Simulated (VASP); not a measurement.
Geometry relaxation of Al$_{2}$O$_{3}$ (part 3 of 4)

Continued. System: Al$_{2}$O$_{3}$ (P1, 10 atoms in the cell). Method: Kohn-Sham DFT of a periodic cell, PBEsol, VASP PAW PBE potentials, recommended (VASP 6.6.1); cutoff 600 eV, 6×6×6 k-mesh, Gaussian smearing of 0.05 eV. The structure derives from a Materials Project entry. The run did not end well. It belongs to a series of runs on one base structure; here: all atoms moved at random, sigma 0.1 A a component. The run did not end well; see the last part.

Geometry of the input (Å; fractional positions):
```
4.4335  -2.8699  0.0000
4.4335  2.8699  0.0000
-2.1886  0.0000  4.6579
Al 0.0566  0.2888  0.5892
Al 0.9015  0.7447  0.4286
Al 0.2258  0.0670  0.0384
Al 0.7568  0.9392  0.9454
O  0.1661  0.4322  0.3494
O  0.0769  0.9587  0.2725
O  0.5676  0.8077  0.1510
O  0.8487  0.5757  0.6218
O  0.9743  0.0316  0.7595
O  0.4257  0.1543  0.8441
```

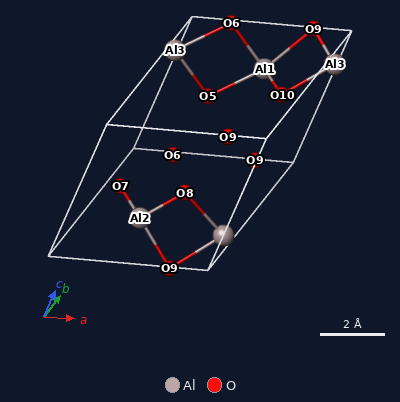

*The input geometry (ball-and-stick view of the cell of the calculation, set on other vectors, seen at an oblique angle; atoms are numbered from 1 in the order of the input).*

## Parts of OUTCAR, continued
```
 -----------------------------------------------------------------------------
  energy-cutoff  :      600.00
  volume of cell :      129.37
      direct lattice vectors                 reciprocal lattice vectors
     4.378802689 -3.073656346 -0.012574886     0.115753207 -0.160654925  0.052364973
     4.453490822  3.189036163 -0.060564891     0.111602214  0.158766151  0.054989517
    -2.218418108 -0.067422204  4.696981372     0.001748944  0.001617089  0.213751948

 POSITION                                       TOTAL-FORCE (eV/Angst)
 -----------------------------------------------------------------------------------
      0.16768     -0.09481      2.63031        -1.407552      7.990913     -1.975104
      6.41270     -0.35140      1.83843        -3.637046     -2.597907      2.833035
      1.38797     -0.64150      0.56012         0.862657      0.334161     -4.452065
      5.33420      0.49399      4.39240         4.124424      7.271633      8.188375
      1.83173      0.68533      1.51256        -1.147608      1.725329      2.054699
      3.93307      2.92511      1.16107        -2.234143     -1.736777     -5.442902
      5.87598      0.77398      0.65511         1.261593      1.579220     -0.659643
      4.90966     -0.06509      3.14469        -5.482334     -8.194087    -14.141079
      2.59597     -2.79620      3.32679         4.717290     -0.311694      2.158355
      0.62041     -0.68961      3.89771         2.942718     -6.060791     11.436329
 -----------------------------------------------------------------------------------
    total drift:                               -0.001063     -0.000074     -0.000538

  FREE ENERGIE OF THE ION-ELECTRON SYSTEM (eV)
  ---------------------------------------------------
  free  energy   TOTEN  =       -67.4595207931 eV

  energy  without entropy=      -67.4595207931  energy(sigma->0) =      -67.45952079

--------------------------------------- Ionic step        3  -------------------------------------------

 number of electron      48.0000001 magnetization

------------------------ aborting loop because EDIFF is reached ----------------------------------------

  FORCE on cell =-STRESS in cart. coord.  units (eV):
  Direction    XX          YY          ZZ          XY          YZ          ZX
  --------------------------------------------------------------------------------------
  -------------------------------------------------------------------------------------
  Total       -4.2252482     -9.5614484     -1.3615679     -0.1993120     -0.7480093      0.8902610
  in kB      -55.3810199   -125.3234711    -17.8462933     -2.6124155     -9.8042800     11.6687963
  external PRESSURE =     -66.1835947 kB  Pullay stress =       0.0000000 kB

 VOLUME and BASIS-vectors are now :
 -----------------------------------------------------------------------------
  energy-cutoff  :      600.00
  volume of cell :      122.24
      direct lattice vectors                 reciprocal lattice vectors
     4.414813603 -2.939451444 -0.004292539     0.113830768 -0.169312133  0.052746129
     4.440308998  2.978837273 -0.020674313     0.112330360  0.168632509  0.053704942
    -2.198747326 -0.023015112  4.671212136     0.000601766  0.000590764  0.214363360

 POSITION                                       TOTAL-FORCE (eV/Angst)
 -----------------------------------------------------------------------------------
      0.21315      0.38020      2.70783         1.594761      3.222711      0.309461
      6.37875     -0.41301      1.94176        -0.655857     -1.418306     -0.244388
      1.27099     -0.52471      0.30943         1.111070      0.419429      1.002818
      5.41004      0.50944      4.40043        -1.111629      0.338567     -1.827549
      1.86850      0.73176      1.58880        -1.568235     -0.612337     -0.436294
      3.97474      2.66926      1.23225        -1.525140      0.640759     -1.988732
      5.80347      0.71711      0.68667         2.529160     -0.126866     -0.335928
      4.94165     -0.51436      2.97930        -1.378248     -2.178929      1.191930
      2.73060     -2.73142      3.46522         1.415495      0.379637      0.966039
      0.68999     -0.74242      3.91952        -0.411377     -0.664664      1.362644
 -----------------------------------------------------------------------------------
    total drift:                                0.000154      0.000987     -0.000489

  FREE ENERGIE OF THE ION-ELECTRON SYSTEM (eV)
  ---------------------------------------------------
  free  energy   TOTEN  =       -75.6297114303 eV

  energy  without entropy=      -75.6297114303  energy(sigma->0) =      -75.62971143

[... ionic steps 4 to 12 ...]

--------------------------------------- Ionic step       13  -------------------------------------------

 number of electron      48.0000001 magnetization

------------------------ aborting loop because EDIFF is reached ----------------------------------------

  FORCE on cell =-STRESS in cart. coord.  units (eV):
  Direction    XX          YY          ZZ          XY          YZ          ZX
  --------------------------------------------------------------------------------------
  -------------------------------------------------------------------------------------
  Total        0.3208368      0.2023523     -0.3471585      0.0844414      0.2865185      0.0440343
  in kB        4.4138405      2.7838163     -4.7759542      1.1616833      3.9417132      0.6057924
  external PRESSURE =       0.8072342 kB  Pullay stress =       0.0000000 kB

 VOLUME and BASIS-vectors are now :
 -----------------------------------------------------------------------------
  energy-cutoff  :      600.00
  volume of cell :      116.46
      direct lattice vectors                 reciprocal lattice vectors
     4.340337850 -2.889972719  0.015802827     0.115015973 -0.172999888  0.052323628
     4.333053507  2.880347285 -0.001349475     0.115398953  0.173604804  0.053326336
    -2.132282743 -0.011097337  4.650417884    -0.000357355  0.000638257  0.214872110

 POSITION                                       TOTAL-FORCE (eV/Angst)
 -----------------------------------------------------------------------------------
      0.22923      0.48829      2.69520        -0.153167      0.186557      0.160900
      6.32062     -0.51070      1.96933         0.057756     -0.049245     -0.028605
      1.27685     -0.51908      0.36491        -0.071628      0.241950      0.043258
      5.25788      0.49067      4.29720         0.242283     -0.063175     -0.023672
      1.74878      0.65426      1.61741         0.055256     -0.192282     -0.085246
      3.80371      2.64537      1.16905        -0.130291     -0.107692     -0.122399
      5.85550      0.64272      0.69912        -0.062860     -0.174236      0.251335
      4.78631     -0.67348      3.05425         0.084096      0.041250     -0.128573
      2.73520     -2.64871      3.50612         0.111935     -0.117641      0.016235
      0.69147     -0.67295      3.95177        -0.133380      0.234514     -0.083234
 -----------------------------------------------------------------------------------
    total drift:                                0.000457     -0.000463     -0.000277

  FREE ENERGIE OF THE ION-ELECTRON SYSTEM (eV)
  ---------------------------------------------------
  free  energy   TOTEN  =       -77.1248966404 eV

  energy  without entropy=      -77.1248966404  energy(sigma->0) =      -77.12489664

--------------------------------------- Ionic step       14  -------------------------------------------

 number of electron      48.0000003 magnetization

 E-fermi :   2.7464     XC(G=0):  -9.8691     alpha+bet :-12.2858

 val. band max:        2.4805387595   @ k =   0.0000   0.0000   0.0000
 cond. band min:       7.1144268550   @ k =   0.0000   0.0000   0.0000
 fundamental gap:      4.6338880956
 Fermi energy:         2.7464392196

 k-point     1 :       0.0000    0.0000    0.0000
  band No.  band energies     occupation
      1     -16.1032      2.00000
      2     -14.5382      2.00000
      3     -14.3114      2.00000
      4     -14.2409      2.00000
      5     -13.8807      2.00000
      6     -13.4605      2.00000
      7      -4.0320      2.00000
      8      -3.8193      2.00000
      9      -2.5708      2.00000
     10      -2.1181      2.00000
     11      -1.7044      2.00000
     12      -1.3612      2.00000
     13      -0.4809      2.00000
     14      -0.3091      2.00000
     15      -0.3043      2.00000
     16       0.5957      2.00000
     17       0.8897      2.00000
     18       1.0844      2.00000
     19       1.4254      2.00000
     20       1.5921      2.00000
     21       1.7820      2.00000
     22       1.8605      2.00000
     23       2.3632      2.00000
     24       2.4805      2.00000
     25       7.1144      0.00000
     26      10.8397      0.00000
     27      11.6727      0.00000
     28      11.7032      0.00000
     29      12.0131      0.00000
     30      12.3369      0.00000

 k-point     2 :       0.1667   -0.0000    0.0000
  band No.  band energies     occupation
      1     -16.0495      2.00000
      2     -14.5565      2.00000
      3     -14.3956      2.00000
      4     -14.2660      2.00000
      5     -13.8219      2.00000
      6     -13.4754      2.00000
      7      -4.0208      2.00000
      8      -3.6570      2.00000
      9      -2.5055      2.00000
     10      -2.1354      2.00000
     11      -1.6736      2.00000
     12      -1.5212      2.00000
     13      -0.4616      2.00000
     14      -0.2120      2.00000
     15      -0.0486      2.00000
     16       0.3876      2.00000
     17       0.8234      2.00000
     18       1.0834      2.00000
     19       1.3758      2.00000
     20       1.5186      2.00000
     21       1.7029      2.00000
     22       1.8192      2.00000
     23       2.2346      2.00000
     24       2.4405      2.00000
     25       7.5178      0.00000
     26      10.8331      0.00000
     27      11.4100      0.00000
     28      11.7220      0.00000
     29      11.9563      0.00000
     30      12.3202      0.00000

 k-point     3 :       0.0000   -0.1667    0.0000
  band No.  band energies     occupation
      1     -16.0488      2.00000
      2     -14.5526      2.00000
      3     -14.3806      2.00000
      4     -14.2898      2.00000
      5     -13.8154      2.00000
      6     -13.4786      2.00000
      7      -4.0220      2.00000
      8      -3.6550      2.00000
      9      -2.5045      2.00000
     10      -2.1327      2.00000
     11      -1.6778      2.00000
     12      -1.5195      2.00000
     13      -0.4633      2.00000
     14      -0.2083      2.00000
     15      -0.0464      2.00000
     16       0.3974      2.00000
     17       0.8228      2.00000
     18       1.0819      2.00000
     19       1.3694      2.00000
     20       1.5361      2.00000
     21       1.7029      2.00000
     22       1.7958      2.00000
     23       2.2417      2.00000
     24       2.4298      2.00000
     25       7.5171      0.00000
     26      10.8327      0.00000
     27      11.4232      0.00000
     28      11.7029      0.00000
     29      11.9486      0.00000
     30      12.3348      0.00000

 k-point     4 :       0.3333    0.0000    0.0000
  band No.  band energies     occupation
      1     -15.9212      2.00000
      2     -14.7141      2.00000
      3     -14.4565      2.00000
      4     -14.2737      2.00000
      5     -13.7535      2.00000
      6     -13.5048      2.00000
      7      -3.9091      2.00000
      8      -3.4215      2.00000
      9      -2.4014      2.00000
     10      -2.1412      2.00000
     11      -1.8305      2.00000
     12      -1.3228      2.00000
     13      -0.4703      2.00000
     14      -0.3418      2.00000
     15       0.1025      2.00000
     16       0.4604      2.00000
     17       0.7007      2.00000
     18       1.1027      2.00000
     19       1.2640      2.00000
     20       1.2952      2.00000
     21       1.5682      2.00000
     22       1.8429      2.00000
     23       1.9527      2.00000
     24       2.2990      2.00000
     25       8.4402      0.00000
     26      10.5742      0.00000
     27      11.2267      0.00000
     28      11.3399      0.00000
     29      11.9323      0.00000
     30      12.5756      0.00000

 k-point     5 :       0.0000   -0.3333   -0.0000
  band No.  band energies     occupation
      1     -15.9188      2.00000
      2     -14.7007      2.00000
      3     -14.4554      2.00000
      4     -14.2977      2.00000
      5     -13.7374      2.00000
      6     -13.5169      2.00000
      7      -3.9093      2.00000
      8      -3.4213      2.00000
      9      -2.3960      2.00000
     10      -2.1318      2.00000
     11      -1.8442      2.00000
     12      -1.3153      2.00000
     13      -0.4680      2.00000
     14      -0.3241      2.00000
     15       0.1053      2.00000
     16       0.4642      2.00000
     17       0.7043      2.00000
     18       1.1023      2.00000
     19       1.2601      2.00000
     20       1.2872      2.00000
     21       1.5936      2.00000
     22       1.8065      2.00000
     23       1.9648      2.00000
     24       2.2658      2.00000
     25       8.4333      0.00000
     26      10.5878      0.00000
     27      11.2444      0.00000
     28      11.3159      0.00000
     29      11.9026      0.00000
     30      12.6125      0.00000

 [... the levels of 18 k-points are left out ...]

 k-point    24 :       0.3333    0.0000    0.1667
  band No.  band energies     occupation
      1     -15.8128      2.00000
      2     -14.8240      2.00000
      3     -14.5517      2.00000
      4     -14.2185      2.00000
      5     -13.7254      2.00000
      6     -13.5318      2.00000
      7      -3.6466      2.00000
      8      -3.3491      2.00000
      9      -2.6673      2.00000
     10      -2.0533      2.00000
     11      -1.5893      2.00000
     12      -1.1729      2.00000
     13      -0.7330      2.00000
     14      -0.4161      2.00000
     15      -0.0678      2.00000
     16       0.5355      2.00000
     17       0.6715      2.00000
     18       0.7827      2.00000
     19       1.2184      2.00000
     20       1.4191      2.00000
     21       1.6579      2.00000
     22       1.8072      2.00000
     23       1.9576      2.00000
     24       2.2848      2.00000
     25       8.9809      0.00000
     26      10.4034      0.00000
     27      10.9384      0.00000
     28      11.1816      0.00000
     29      11.7761      0.00000
     30      12.7982      0.00000

 [... further k-points ...]

------------------------ aborting loop because EDIFF is reached ----------------------------------------

  FORCE on cell =-STRESS in cart. coord.  units (eV):
  Direction    XX          YY          ZZ          XY          YZ          ZX
  --------------------------------------------------------------------------------------
  -------------------------------------------------------------------------------------
  Total        0.1438931      0.0252474      0.0376497      0.1653321     -0.0379284      0.2124265
  in kB        1.9791157      0.3472538      0.5178371      2.2739884     -0.5216697      2.9217279
  external PRESSURE =       0.9480689 kB  Pullay stress =       0.0000000 kB

 VOLUME and BASIS-vectors are now :
 -----------------------------------------------------------------------------
  energy-cutoff  :      600.00
  volume of cell :      116.49
      direct lattice vectors                 reciprocal lattice vectors
     4.350337203 -2.892949986  0.015685865     0.114594603 -0.173058538  0.052604021
     4.338101430  2.875971978  0.011187259     0.115271311  0.173628310  0.052846473
    -2.129285304  0.000910209  4.641510686    -0.000665104  0.000166357  0.215141949

 POSITION                                       TOTAL-FORCE (eV/Angst)
```

Run time: the PBEsol cell relaxation behind this (10 atoms in its input) was stopped at its time limit after 55 min of wall time on one MPI rank of Intel Xeon Platinum 8488C (Sapphire Rapids). Command: `mpirun -np 1 vasp_std > vasp.out`. The host was shared with other jobs, which can slow a run.
